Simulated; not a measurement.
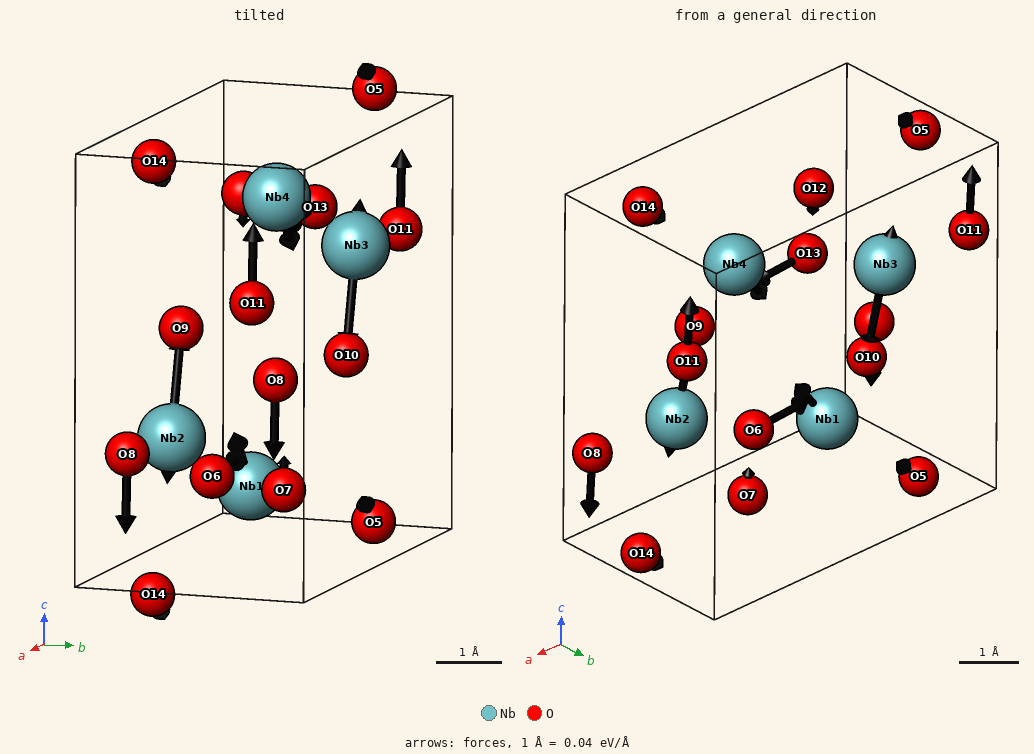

Shown here is a spheres-only view of the crystal, taken slightly off an axis and from a general direction. One simulation cell is framed, with atoms on its boundary repeated. The arrows are the computed forces on the atoms.

System: Nb2O5. Theory: DFT, r2SCAN, plane waves, PAW. Numerical settings: wavefunction cutoff 500 eV, a 4×6×4 grid in reciprocal space, no spin polarisation.

Q: Is the structure at rest?

A: No. The atoms still feel forces of up to about 0.085 eV/Å, above a usual threshold of 0.01 to 0.03 eV/Å.

Q: Where does the largest force act?

A: O9 and O10, about 0.085 eV/Å.

It goes back to a structure listed in the Materials Project. Earlier steps of the study, as a rule a relaxation of our own, may have changed the cell and positions, so they can lie some per cent off the listed ones. An electronic-structure calculation with the program was run on it.

Run time: the r2SCAN single point behind this (14 atoms in its input) needed 5.5 s on one NVIDIA H100 GPU, with 2 threads of AMD EPYC 7R13 (Zen 3). The host was shared with other jobs. The program was a development build.
